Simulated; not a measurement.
**Field-gradient calculation, with input and output: Ga**

System: Ga (2 atoms in the cell).
Method: DFT, PBEsol, PAW with the program's default frozen-core files, scalar-relativistic, no spin polarisation.

The structure derives from an entry of the Crystallography Open Database. It belongs to a series of runs on one base structure; here: zz strain of -3 %, PAW files. Figures and captions count atoms from 1; the log counts them from 0 in places.

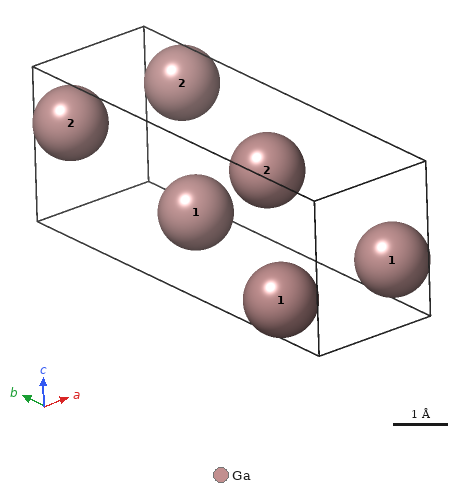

The input geometry (spheres-only view of the cell 2 times as large as that of the calculation, set on its symmetry axes, seen at an oblique angle; atoms are numbered from 1 in the order of the input).

### Results in brief

```csv
quantity,value
outcome,converged
space group (tolerance 0.01 Å),C2/c (15)
electrons treated,26
free energy,−7486.3788 eV
Fermi energy,10.193 eV
pressure,−0.16 GPa
field gradient V_zz (10²¹ V/m²),"Ga 2.53, Ga 2.53"
largest force (length of the vector),0.226 eV/Å
hardware,"1 thread of Arm Neoverse V2, 24 GiB of memory available, shared host"
wall time,22 s
peak memory,0.55 GiB
```

### Input
```yaml
crystal:
  lattice:
    - [1.383, -4.0265, 0.0]
    - [1.383, 4.0265, 0.0]
    - [-0.11745, 0.0, 3.2300321]
  atoms:
    - { symbol: Ga, position: [0.869, 0.131, 0.25] }
    - { symbol: Ga, position: [0.131, 0.869, 0.75] }
kpoints:
  mp_grid: { grid: [14, 14, 11] }
scf:
  occupations: { method: fermi_dirac, width: 0.03 }
hamiltonian:
  xc: pbesol
  pseudopotentials: { kind: paw }
output:
  forces: true
  stress: true
  eigenvalues: true
  efg: { contact_densities: true }
  write_density: true
  write_potential: true
  elf: true
  volumetric_format: npy
```

Command:
```bash
dft run input.yaml --threads 1 --pin off --max-ram 3072MiB --backend cpu --events-out ev --progress --plain --runs-dir out
```

### Log
```
Engine: dft, aarch64-unknown-linux-gnu
Pseudopotentials: kind: paw
Pseudopotential: Ga, paw, valence charge 13, recommended cutoff 420 eV (normal), Ga.paw
Functional definition: PBEsol
  exchange = pbesol_x
  correlation = pbesol_c
Crystal: 2 atoms, lattice volume = 35.974 Å³
Basis set: ecut = 420 eV, 699 PW (Γ), exchange–correlation on 60×60×48 points (8 copies of the dense FFT grid, shifted against one another)
Bands: 17, of which v1, the nominal top of the filled ones, is band 13 counted from 1 (12 counted from 0)
Symmetry: 4 space group operations
Space group: C2/c (ITA 15), of the structure as read, at distance tolerance 3.3e-5 Å
k-points: 582 of 2156
Non-local potential: Ga, projectors of the file, l = 0: 2, l = 1: 2, l = 2: 3, l = 3: 1
PAW form: soft (Blöchl's): semilocal exchange-correlation on the pseudo side does not see the compensation charge
PAW frozen core: Ga, regenerated for the run's functional, and the local potential with it (the file was generated under x = pbe(κ = 0.804, μ = 0.2195149727645171), c = pbe(β = 0.06672455060314922))
PAW one-centre angular grid: Ga, 590 points (default); XC on 64 Gauss nodes
Initial density: superposition of atomic densities (neutral atoms: chi_scale 0, normalization atom), corrected by the library's trained network
Initial wavefunctions: pseudopotential atomic-orbital guess
Functional: x = pbesol(κ = 0.804, μ = 0.12345679012345678), c = pbesol(β = 0.046)
SCF iter   1: F=—  HF=-7486.380207 eV  |F-HF|=—  |Δ(HF+E_count)|=         —  Δρ=2.29e-3  dr2=1.25e-3  ethr=1.77e-3  ⟨swp⟩=5.9  Hψ=46781  notcnv=0
preconditioner: auto → Kerker (q_TF=auto, 2.585 Å⁻¹)  [metal: Δε(μ)=0.004 eV  Ē_g=17.279 eV  σ=0.030 eV  W_gap=0.03  n_scr=12 (ndim 8)  ℏωp=31.6 eV  f_vac=0.000  D(μ)=0.59/eV (n_scr^D=2)]
SCF iter   2: F=—  HF=-7486.378886 eV  |F-HF|=—  |Δ(HF+E_count)|=   1.32e-3  Δρ=1.15e-3  dr2=4.22e-4  ethr=4.79e-6  ⟨swp⟩=2.0  Hψ=21999  notcnv=0  defer=25
SCF iter   3: F=—  HF=-7486.378846 eV  |F-HF|=—  |Δ(HF+E_count)|=   4.01e-5  Δρ=4.90e-4  dr2=1.18e-4  ethr=1.62e-6  ⟨swp⟩=1.0  Hψ=9826  notcnv=0  defer=25
SCF iter   4: F=—  HF=-7486.378819 eV  |F-HF|=—  |Δ(HF+E_count)|=   2.71e-5  Δρ=1.04e-4  dr2=7.22e-6  ethr=4.54e-7  ⟨swp⟩=2.0  Hψ=11583  notcnv=0  defer=25
SCF iter   5: F=—  HF=-7486.378817 eV  |F-HF|=—  |Δ(HF+E_count)|=   1.62e-6  Δρ=8.88e-5  dr2=1.40e-6  ethr=2.78e-8  ⟨swp⟩=2.0  Hψ=17394  notcnv=0  defer=25
SCF iter   6: F=—  HF=-7486.378816 eV  |F-HF|=—  |Δ(HF+E_count)|=   1.07e-6  Δρ=3.56e-5  dr2=1.83e-7  ethr=5.37e-9  ⟨swp⟩=2.0  Hψ=17390  notcnv=0  defer=25
SCF iter   7: F=-7486.378816 eV  HF=-7486.378816 eV  |F-HF|=4.06e-8  |Δ(HF+E_count)|=   3.30e-8  Δρ=1.37e-5  dr2=3.00e-8  ethr=3.85e-10  ⟨swp⟩=7.5  Hψ=57604  notcnv=0
SCF 1 converged in 7 iterations: F = -7486.378816 eV  dr2 = 3.00e-8
  greatest PAW one-centre occupation: 0.994 electrons in one spin orbital (limit 2), on the Ga atom at site 1 (counted from 0), in its partial waves of l = 2
```

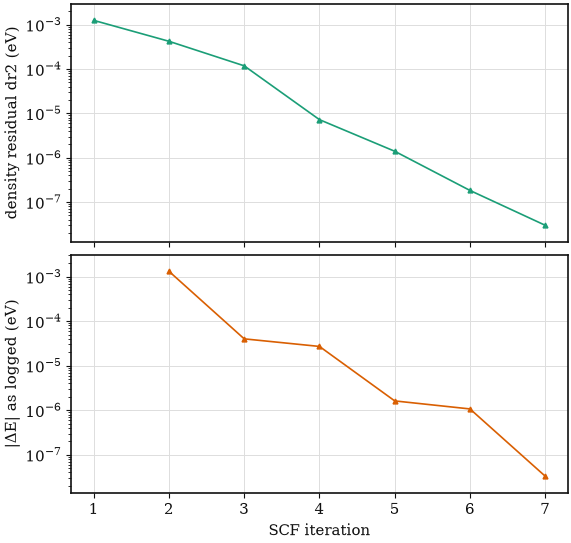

Convergence of the self-consistent field: density residual dr2 and size of the energy change against the SCF iteration. The residual falls at every step.

```
SCF converged after 7 iterations
Free energy (F): -7486.378816 eV
Harris-Foulkes:  -7486.378816 eV  (|F-HF|=4.06e-8)
Internal energy: -7486.377068 eV  (E = F + TS)
E sigma→0 (E₀):  -7486.377942 eV
Entropy (-TS):   -0.001748 eV (-0.874 meV/atom)
Fermi energy:    10.193364 eV
--- Per-component energies (eV) ---
  E_band       = -61.062124
  E_kinetic    = 230.984525
  E_local      = -3544.365512  (includes V_loc(G=0)·N_el)
  E_nonlocal   = 847.152237
  E_hartree    = 1667.485485
  E_xc         = -138.275858
  E_vxc        = -117.482842  (∫ρ·V_xc dr)
  E_paw        = -3893.005501  (= ΣΔE_a)
  E_vpaw       = -812.334977  (= ΣTr[D̂ρ^β])
  E_aug_tail   = -0.000252  (compensation charges beyond the density's cutoff)
  E_ewald      = -2658.078147
  E_core_change = 1.725956  (= ΣΔE_core)
  E_smearing   = -0.001748  (= −TS)
  E_closure    = -0.000000  (closes the sum)
  Σ components = -7486.378816   (vs F -7486.378816, Δ=0.00e0)
--- Forces (eV/Å), atoms counted from 1 ---
  atom   1  Ga     0.00000000     0.22636040     0.00000000
  atom   2  Ga     0.00000000    -0.22636040     0.00000000
  max |Σ_I F_I| component: 0.00e0 eV/Å
--- Stress (GPa, compression-positive) ---
       -0.327485       0.000000       0.089784
        0.000000      -0.599005       0.000000
        0.089784       0.000000       0.451159
  P = ⅓ Tr σ = -0.1584 GPa (-1.584 kbar)
--- PAW observables at the nuclei: V_zz in 10²¹ V/m², potentials from the cell's mean, atoms counted from 1 ---
  atom   1  Ga V_zz =    +2.527168   η = 0.5587   by run symmetry: allowed
            electrostatic potential = -4133.571688 V   contact ρ = 187069.000098 e/Å³
  atom   2  Ga V_zz =    +2.527168   η = 0.5587   by run symmetry: allowed
            electrostatic potential = -4133.571688 V   contact ρ = 187069.000098 e/Å³
--- Band table (eV; the first three rows and the last of 582) ---
  k-point 0: bands = ["-4.9781", "-4.9739", "-4.9232", "-4.9026", "-4.6225", "-4.6153", "-4.5892", "-4.5806", "-4.5757", "-4.4197", "-1.3055", "7.8181", "8.5150", "12.3224", "16.1017", "19.6318", "20.3522"]
  k-point 1: bands = ["-4.9826", "-4.9618", "-4.9225", "-4.8879", "-4.6404", "-4.6384", "-4.5777", "-4.5672", "-4.5646", "-4.4348", "-1.1844", "7.9612", "8.4322", "11.3208", "17.5012", "19.7282", "19.8852"]
  k-point 2: bands = ["-4.9921", "-4.9222", "-4.9221", "-4.8540", "-4.6699", "-4.6693", "-4.5838", "-4.5414", "-4.5407", "-4.4754", "-0.8196", "7.7698", "8.3861", "10.3062", "18.0582", "18.0787", "20.0228"]
  k-point 581: bands = ["-4.9354", "-4.9156", "-4.8523", "-4.8516", "-4.6463", "-4.6408", "-4.5932", "-4.5879", "-4.5822", "-4.5727", "3.8288", "4.2001", "5.7534", "6.1251", "20.4308", "21.5518", "21.8914"]
```

### File rho_z.tsv
```
# z_ang	rho[e/angstrom^3]
# format = dft-planar-average/11
# lattice	1.383000000	-4.026500000	0.000000000
# lattice	1.383000000	4.026500000	0.000000000
# lattice	-0.117450000	0.000000000	3.230032100
# sites	2
# site	31	1.353637500	-2.971557000	0.807508025
# site	31	1.294912500	2.971557000	2.422524075
0.000000	2.497898e-1
0.134674	2.669453e-1
0.269347	3.356803e-1
0.404021	5.198704e-1
0.538694	8.972271e-1
0.673368	1.381427e0
0.808042	1.620881e0
0.942715	1.381427e0
1.077389	8.972271e-1
1.212063	5.198704e-1
1.346736	3.356803e-1
1.481410	2.669453e-1
1.616083	2.497898e-1
1.750757	2.669453e-1
1.885431	3.356803e-1
2.020104	5.198704e-1
2.154778	8.972271e-1
2.289451	1.381427e0
2.424125	1.620881e0
2.558799	1.381427e0
2.693472	8.972271e-1
2.828146	5.198704e-1
2.962820	3.356803e-1
3.097493	2.669453e-1
```

### File v_z.tsv
```
# z_ang	v_es[eV]	v_tot[eV]
# format = dft-planar-average/11
# xc	pbesol
# density_cutoff_ev	1680
# datasets	Ga=:simpson_from_first_knot:soft:shift=-1252651
# lattice	1.383000000	-4.026500000	0.000000000
# lattice	1.383000000	4.026500000	0.000000000
# lattice	-0.117450000	0.000000000	3.230032100
# sites	2
# site	31	1.353637500	-2.971557000	0.807508025
# site	31	1.294912500	2.971557000	2.422524075
0.000000	6.693659e0	-3.359484e0
0.134674	6.529896e0	-3.587606e0
0.269347	6.116632e0	-4.183681e0
0.404021	5.672281e0	-4.863245e0
0.538694	5.327708e0	-5.413134e0
0.673368	5.110205e0	-5.766739e0
0.808042	5.037402e0	-5.887088e0
0.942715	5.110205e0	-5.766739e0
1.077389	5.327708e0	-5.413134e0
1.212063	5.672281e0	-4.863245e0
1.346736	6.116632e0	-4.183681e0
1.481410	6.529896e0	-3.587606e0
1.616083	6.693659e0	-3.359484e0
1.750757	6.529896e0	-3.587606e0
1.885431	6.116632e0	-4.183681e0
2.020104	5.672281e0	-4.863245e0
2.154778	5.327708e0	-5.413134e0
2.289451	5.110205e0	-5.766739e0
2.424125	5.037402e0	-5.887088e0
2.558799	5.110205e0	-5.766739e0
2.693472	5.327708e0	-5.413134e0
2.828146	5.672281e0	-4.863245e0
2.962820	6.116632e0	-4.183681e0
3.097493	6.529896e0	-3.587606e0
```

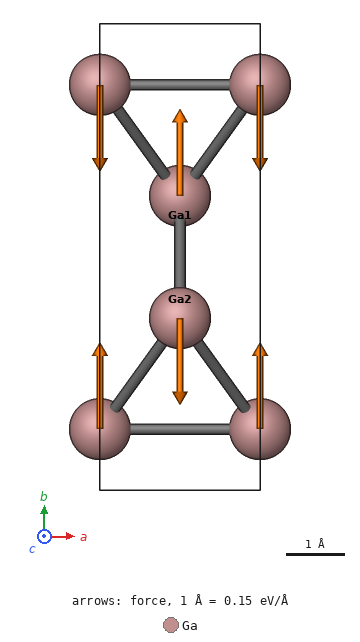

Forces on the atoms as orange arrows (ball-and-stick view of the cell 2 times as large as that of the calculation, set on its symmetry axes, along the c axis; atoms are numbered from 1 in the order of the input). The largest act on Ga1, Ga2 (0.23 eV/Å). The geometry is not a stationary point of this energy.

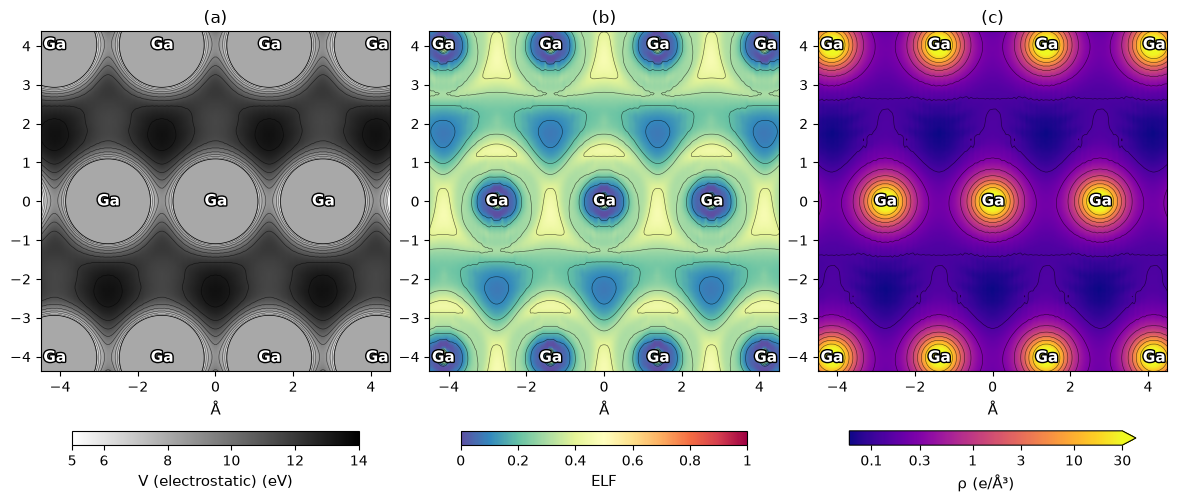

(a) electrostatic potential energy of an electron; (b) ELF; (c) valence pseudo-density on the (001) plane of the conventional cell. Grey discs, where drawn, cover atomic cores. Atoms in the plane: Ga. Ga–Ga (2.77 Å): ρ is about 0.23 e/Å³ halfway; the ELF is about 0.45 at the midpoint (nearly free electrons, as in a simple metal). Away from the nuclei the density in this plane falls to 0.06 e/Å³ at its lowest. The strong features right at Ga lie inside the PAW spheres (semicore, d or f shells) and say nothing about bonding. Outside the cores the potential energy rises away from the atoms and is highest about 2.1 Å from the nearest atoms; outside the discs it spans about 8 eV, and its zero is arbitrary. The plotted fields are those of the smooth pseudo-waves, so they aren't physical inside the PAW spheres.
